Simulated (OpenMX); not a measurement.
# A series of single points on NiO2

System: NiO2 (P-3m1, 3 atoms in the cell).
Method: Kohn-Sham DFT of a periodic cell, PBE, OpenMX 2013 PBE set, spin-polarised (OpenMX 3.8.5).

The 7 runs differ only in the geometry, by an even scaling of the cell at fixed fractional positions. The structure derives from a Materials Project entry.

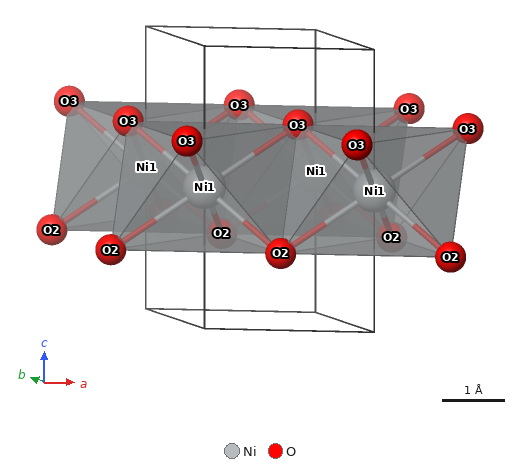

Figure 1. The structure of run 4 (polyhedral view of the cell of the calculation, seen slightly off an axis; polyhedra are completed across the faces of the cell; atoms are numbered from 1 in the order of the input).

**Input of run 4**
```
System.CurrrentDirectory             ./
System.Name                          NiO2
DATA.PATH                            ./DFT_DATA13
level.of.stdout                      1
level.of.fileout                     0
Species.Number                       2
<Definition.of.Atomic.Species
  Ni  Ni6.0H-s3p2d1          Ni_PBE13H
  O   O6.0-s2p2d1            O_PBE13
Definition.of.Atomic.Species>

Atoms.Number                         3
Atoms.SpeciesAndCoordinates.Unit     FRAC
<Atoms.SpeciesAndCoordinates
    1  Ni    0.0000000000    0.0000000000    0.5000000000   9.500  8.500
    2  O     0.3333333333    0.6666666667    0.2939610000   3.000  3.000
    3  O     0.6666666667    0.3333333333    0.7060390000   3.000  3.000
Atoms.SpeciesAndCoordinates>

Atoms.UnitVectors.Unit               Ang
<Atoms.UnitVectors
     2.7987818650    0.0000000000    0.0000000000
    -1.3993909325    2.4238161948    0.0000000000
     0.0000000000    0.0000000000    4.6182730000
Atoms.UnitVectors>

scf.XcType                           GGA-PBE
scf.SpinPolarization                 on
scf.ElectronicTemperature            580.226
scf.energycutoff                     350.0
scf.maxIter                          160
scf.EigenvalueSolver                 band
scf.Kgrid                            11 11 7
scf.Mixing.Type                      rmm-diisk
scf.Init.Mixing.Weight               0.01
scf.Min.Mixing.Weight                0.001
scf.Max.Mixing.Weight                0.2
scf.Mixing.History                   40
scf.Mixing.StartPulay                15
scf.criterion                        1.0e-8
scf.stress.tensor                    on
MD.Type                              nomd
```

Command:
```bash
openmx NiO2.dat -nt 1 > NiO2.std
```

Run 6 has the same physical settings and fractional positions; its lattice vectors (Å) are:
```
   2.835612    0.000000    0.000000
  -1.417806    2.455712    0.000000
   0.000000    0.000000    4.679047
```

**Results, with one run withheld**

```csv
run,volume per atom (Å³),"free energy per atom, from the lowest run given (meV)",gap on the mesh (eV)
1,9.816,59.50,1.12
2,10.025,35.53,1.09
3,10.234,18.08,1.06
4,10.443,6.35,1.03
5,10.652,0.00,1.00
6,10.861,?,?
7,11.070,0.78,0.96
```

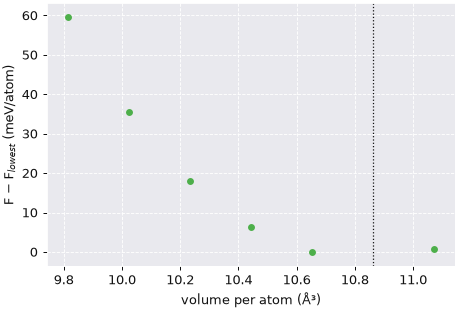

Figure 2. Free energy per atom of the runs given; the dotted line marks run 6.

What should run 6 give?

A cubic polynomial in V^(−2/3) (the Birch–Murnaghan form), fitted to the 6 runs given, misses them by at most 0.05 meV per atom. With x = V^(−2/3) − 0.21043 Å⁻², it reads F = 10.393 + 3915.1 x + 3.1741e+05 x² + 3.6195e+05 x³ (meV per atom). At run 6 it gives −1.74 meV per atom, and the run itself gives −1.66. The fit has its minimum at 10.837 Å³ per atom, where V d²F/dV² gives 170 GPa. Cell shape and fractional positions are held, so this is the stiffness under even scaling; the relaxed bulk modulus wasn't computed and can be far lower in a crystal of layers, chains or molecules like this one. The gap on the mesh goes, without turning, from 1.12 eV in run 1 to 0.96 eV in run 7; run 6 has 0.98 eV. These are gaps of this functional on this mesh, which can miss the band edges; they aren't the measured gap.

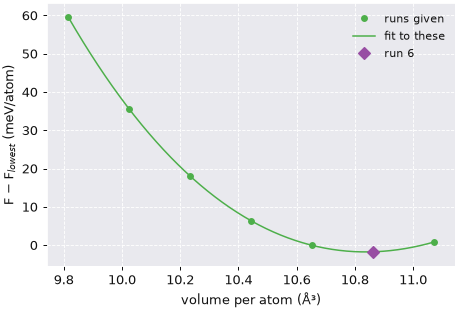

Figure 3. The fit and the withheld run.

**Some lines of the output (run 6)**
```
[...]
  Cell_Volume =    219.876179662074 (Bohr^3)
        Total energy (Hartree) at MD = 1
   kloop=0
   kloop=1
   kloop=423
```

Notes: Semilocal DFT without U tends to delocalise the d electrons of such compounds and to underestimate the gap. With a small basis of atomic orbitals these values can differ much from converged plane-wave results.

Time and hardware: 7 timed runs behind this (PBE single point; inputs of 3 atoms) needed 1.8 to 2.1 min of wall time each (median 1.9 min), on one thread of AMD EPYC 9R45 (Zen 5). The hosts were shared, so the times are rough.
